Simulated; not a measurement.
# Geometry relaxation, with input and output: MoS2 (part 2 of 2)

Continued. System: MoS2 (P6₃/mmc, 6 atoms in the cell). Method: DFT PBEsol, scalar-relativistic, plane waves, PAW, no spin polarisation; cutoff 420 eV, 12×12×4 k-mesh, Gaussian smearing of 0.02 eV. The structure derives from an entry of the Crystallography Open Database.

```
basis re-selected at this cell: Δ(F+E_penalty+E_count) = -4.098e-5 eV, ΔP = +0.000 GPa vs the last step (what re-selecting the basis moved, of the pressure what is left beyond the Pulay correction that the steps carried, after the strain that the cell walked since its last selection, with what the two solves' SCF thresholds leave and, on support functions, any second-order correction that the steps lacked; it is no measure of the basis error at this ecutwfc). This SCF's stress stands 4.81e-3 GPa from its target on what of the cell is left free (relax.cell.stress_tol is 5.00e-2 GPa) and its largest allowed force component is 9.56e-4 eV/Å (relax.f_tol is 5.00e-3 eV/Å): within both
SCF converged after 6 iterations
Free energy (F): -13340.340927 eV
Harris-Foulkes:  -13340.340927 eV  (|F-HF|=0.00e0)
Internal energy: -13340.340927 eV  (E = F + TS)
E sigma→0 (E₀):  -13340.340927 eV
Fermi energy:    11.143295 eV
--- Per-component energies (eV) ---
  E_band       = -320.714127
  E_kinetic    = 1313.331737
  E_local      = -4124.669610  (includes V_loc(G=0)·N_el)
  E_nonlocal   = 402.864817
  E_hartree    = 1603.398277
  E_xc         = -751.657688
  E_vxc        = -809.554326  (∫ρ·V_xc dr)
  E_paw        = -8623.832744  (= ΣΔE_a)
  E_vpaw       = -309.483340  (= ΣTr[D̂ρ^β])
  E_aug_tail   = 0.000061  (compensation charges beyond the density's cutoff)
  E_ewald      = -3160.442174
  E_core_change = 0.666396  (= ΣΔE_core)
  E_smearing   = -0.000000  (= −TS)
  E_closure    = 0.000000  (closes the sum)
  Σ components = -13340.340927   (vs F -13340.340927, Δ=0.00e0)
--- Forces (eV/Å), atoms counted from 1 ---
  atom   1  Mo     0.00000000    -0.00000000     0.00000000
  atom   2  Mo     0.00000000     0.00000000     0.00000000
  atom   3  S     -0.00000000     0.00000000     0.00095560
  atom   4  S      0.00000000    -0.00000000     0.00095560
  atom   5  S     -0.00000000     0.00000000    -0.00095560
  atom   6  S      0.00000000    -0.00000000    -0.00095560
  max |Σ_I F_I| component: 2.08e-17 eV/Å
--- Stress (GPa, compression-positive) ---
       -0.004810      -0.000000       0.000000
        0.000000      -0.004810       0.000000
        0.000000       0.000000      -0.004051
  P = ⅓ Tr σ = -0.0046 GPa (-0.046 kbar)
--- Band table (eV; the first three rows and the last of 57) ---
  k-point 0: bands = ["-50.6456", "-50.6456", "-24.8522", "-24.8521", "-24.5876", "-24.5876", "-24.5876", "-24.5876", "-4.2866", "-4.0800", "-3.0006", "-2.6507", "3.8218", "4.6929", "7.2659", "7.4335", "7.4335", "7.4420", "7.4420", "8.5788", "8.5788", "8.6106", "8.6106", "9.3418", "9.5195", "10.6536", "12.9309", "12.9309", "12.9506", "12.9506", "13.1488", "13.1488"]
  k-point 1: bands = ["-50.6456", "-50.6456", "-24.8522", "-24.8521", "-24.5876", "-24.5876", "-24.5876", "-24.5876", "-4.2615", "-4.1171", "-2.9435", "-2.6978", "3.9249", "4.5282", "7.4347", "7.4347", "7.4407", "7.4407", "7.5133", "8.5835", "8.5835", "8.6059", "8.6059", "8.7703", "9.9786", "10.5822", "12.9320", "12.9320", "12.9451", "12.9451", "13.1701", "13.1701"]
  k-point 2: bands = ["-50.6456", "-50.6456", "-24.8522", "-24.8522", "-24.5876", "-24.5876", "-24.5876", "-24.5876", "-4.1949", "-4.1949", "-2.8159", "-2.8159", "4.1988", "4.1988", "7.4377", "7.4377", "7.4377", "7.4377", "8.0901", "8.0901", "8.5947", "8.5947", "8.5947", "8.5947", "10.3607", "10.3607", "12.9365", "12.9365", "12.9365", "12.9365", "13.2171", "13.2171"]
  k-point 56: bands = ["-50.5947", "-50.5947", "-24.9132", "-24.9132", "-24.8632", "-24.8632", "-24.7524", "-24.7524", "-1.8626", "-1.8626", "-1.8405", "-1.8405", "4.4548", "4.4548", "5.2977", "5.2977", "5.8492", "5.8492", "6.3441", "6.3441", "7.2089", "7.2089", "7.8522", "7.8522", "10.0405", "10.0405", "11.8604", "11.8604", "13.0356", "13.0356", "13.7276", "13.7276"]
--- Relaxed structure (4 steps of the walk, 4 accepted, 1 SCFs on fresh bases) ---
  F+E_penalty+E_count = -13340.34092728 eV   max|allowed force component| = 9.556e-4 eV/Å   (the final SCF, on the basis selected at the relaxed cell)
  cell:  # Å, volume = 107.5043 Å³
    - [3.1414322201564135, 2.8874803388977902e-11, 0.0]
    - [-1.570716110103213, 2.720560106907966, 0.0]
    - [0.0, 0.0, 12.578819442790723]
  atoms:
    - { symbol: Mo, position: [0.3333333333333333, 0.6666666666666667, 0.25] }
    - { symbol: Mo, position: [0.6666666666666666, 0.33333333333333337, 0.7500000000000001] }
    - { symbol: S, position: [0.3333333333333333, 0.6666666666666667, 0.6260538416031918] }
    - { symbol: S, position: [0.6666666666666666, 0.33333333333333337, 0.12605384160319186] }
    - { symbol: S, position: [0.3333333333333333, 0.6666666666666667, 0.8739461583968082] }
    - { symbol: S, position: [0.6666666666666666, 0.33333333333333337, 0.37394615839680817] }
```

**Trajectory as extended XYZ (Å, eV, eV/Å), 5 frames, from step=1 to step=5**
```
6
Lattice="3.1406 0.0000 0.0000 -1.5703 2.7199 0.0000 0.0000 0.0000 12.5227" Properties=species:S:1:pos:R:3:forces:R:3 step=1 energy=-13340.34074 pressure_GPa=0.05
Mo    0.0000    1.8132    3.1307    0.0000   0.0000   0.0000
Mo    1.5703    0.9066    9.3920    0.0000   0.0000   0.0000
S     0.0000    1.8132    7.8323    0.0000   0.0000   0.0098
S     1.5703    0.9066    1.5710    0.0000   0.0000   0.0098
S     0.0000    1.8132   10.9516    0.0000   0.0000  -0.0098
S     1.5703    0.9066    4.6903    0.0000   0.0000  -0.0098
6
Lattice="3.1436 0.0000 0.0000 -1.5718 2.7224 0.0000 0.0000 0.0000 12.5612" Properties=species:S:1:pos:R:3:forces:R:3 step=2 energy=-13340.34076 pressure_GPa=-0.03
Mo    0.0000    1.8149    3.1403    0.0000   0.0000   0.0000
Mo    1.5718    0.9075    9.4209    0.0000   0.0000   0.0000
S     0.0000    1.8149    7.8635    0.0000   0.0000  -0.0163
S     1.5718    0.9075    1.5829    0.0000   0.0000  -0.0163
S     0.0000    1.8149   10.9783    0.0000   0.0000   0.0163
S     1.5718    0.9075    4.6977    0.0000   0.0000   0.0163
6
Lattice="3.1417 0.0000 0.0000 -1.5708 2.7208 0.0000 0.0000 0.0000 12.5676" Properties=species:S:1:pos:R:3:forces:R:3 step=3 energy=-13340.34088 pressure_GPa=0.01
Mo    0.0000    1.8138    3.1419    0.0000   0.0000   0.0000
Mo    1.5708    0.9069    9.4257    0.0000   0.0000   0.0000
S     0.0000    1.8138    7.8670    0.0000   0.0000  -0.0039
S     1.5708    0.9069    1.5832    0.0000   0.0000  -0.0039
S     0.0000    1.8138   10.9844    0.0000   0.0000   0.0039
S     1.5708    0.9069    4.7006    0.0000   0.0000   0.0039
6
Lattice="3.1414 0.0000 0.0000 -1.5707 2.7206 0.0000 0.0000 0.0000 12.5788" Properties=species:S:1:pos:R:3:forces:R:3 step=4 energy=-13340.34089 pressure_GPa=-0.00
Mo    0.0000    1.8137    3.1447    0.0000   0.0000   0.0000
Mo    1.5707    0.9069    9.4341    0.0000   0.0000   0.0000
S     0.0000    1.8137    7.8750    0.0000   0.0000   0.0009
S     1.5707    0.9069    1.5856    0.0000   0.0000   0.0009
S     0.0000    1.8137   10.9932    0.0000   0.0000  -0.0009
S     1.5707    0.9069    4.7038    0.0000   0.0000  -0.0009
6
Lattice="3.1414 0.0000 0.0000 -1.5707 2.7206 0.0000 0.0000 0.0000 12.5788" Properties=species:S:1:pos:R:3:forces:R:3 step=5 energy=-13340.34093 pressure_GPa=-0.00
Mo    0.0000    1.8137    3.1447    0.0000   0.0000   0.0000
Mo    1.5707    0.9069    9.4341    0.0000   0.0000   0.0000
S     0.0000    1.8137    7.8750    0.0000   0.0000   0.0010
S     1.5707    0.9069    1.5856    0.0000   0.0000   0.0010
S     0.0000    1.8137   10.9932    0.0000   0.0000  -0.0010
S     1.5707    0.9069    4.7038    0.0000   0.0000  -0.0010
```

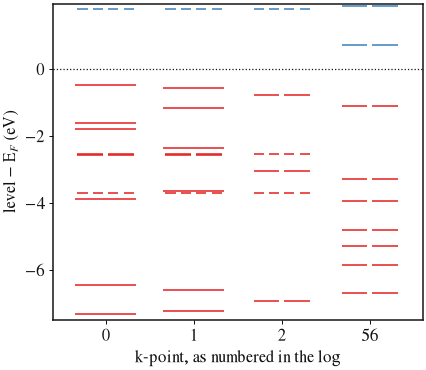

**Figure 1.** Kohn–Sham levels near the Fermi level (dotted) at the few k-points that the log prints; levels within 0.02 eV of each other stand side by side. Among these points the highest filled and lowest empty levels are 1.21 eV apart; the gap on the full mesh, 0.98 eV, has an edge at a point that isn't printed.

This output came from the following input.

**Input file**
```yaml
crystal:
  lattice:
    - [3.1406367621, 0.0, 0.0]
    - [-1.5703183811, 2.71987122, 0.0]
    - [0.0, 0.0, 12.5226635926]
  atoms:
    - { symbol: Mo, position: [0.3333333333, 0.6666666667, 0.25] }
    - { symbol: Mo, position: [0.6666666667, 0.3333333333, 0.75] }
    - { symbol: S, position: [0.3333333333, 0.6666666667, 0.6254538981] }
    - { symbol: S, position: [0.6666666667, 0.3333333333, 0.1254538981] }
    - { symbol: S, position: [0.3333333333, 0.6666666667, 0.8745461019] }
    - { symbol: S, position: [0.6666666667, 0.3333333333, 0.3745461019] }
basis:
  ecutwfc: 420
kpoints:
  mp_grid: { grid: [12, 12, 4] }
hamiltonian:
  xc: pbesol
scf:
  occupations: { method: gaussian, width: 0.02 }
output:
  forces: true
  stress: true
  eigenvalues: true
relax:
  adjacent_minimum: "off"
  f_tol: 0.005
  max_steps: 80
  cell: { stress_tol: 0.05 }
```

Launch command:
```bash
dft run input.yaml --threads 4 --pin off --max-ram 10240MiB --backend cpu --events-out ev --progress --plain --runs-dir out
```

**Key numbers**

```json
{"quantity": "outcome", "value": "converged"}
{"quantity": "space group (tolerance 0.01 Å)", "value": "P6₃/mmc (194)"}
{"quantity": "electrons treated", "value": "52"}
{"quantity": "free energy", "value": "−13340.3409 eV"}
{"quantity": "Fermi energy", "value": "11.143 eV"}
{"quantity": "gap on the k-point mesh", "value": "0.98 eV"}
{"quantity": "pressure", "value": "0.00 GPa"}
{"quantity": "final volume", "value": "107.50 Å³"}
{"quantity": "largest force (length of the vector) at the end", "value": "0.001 eV/Å"}
{"quantity": "final cell", "value": "a = 3.141 Å, b = 3.141 Å, c = 12.579 Å, α = 90.00°, β = 90.00°, γ = 120.00°"}
{"quantity": "hardware", "value": "4 threads of Intel Xeon (Sapphire Rapids), 192 GiB of memory available, shared host"}
{"quantity": "wall time", "value": "15 s (CPU time 56 s)"}
{"quantity": "peak memory", "value": "0.56 GiB"}
```
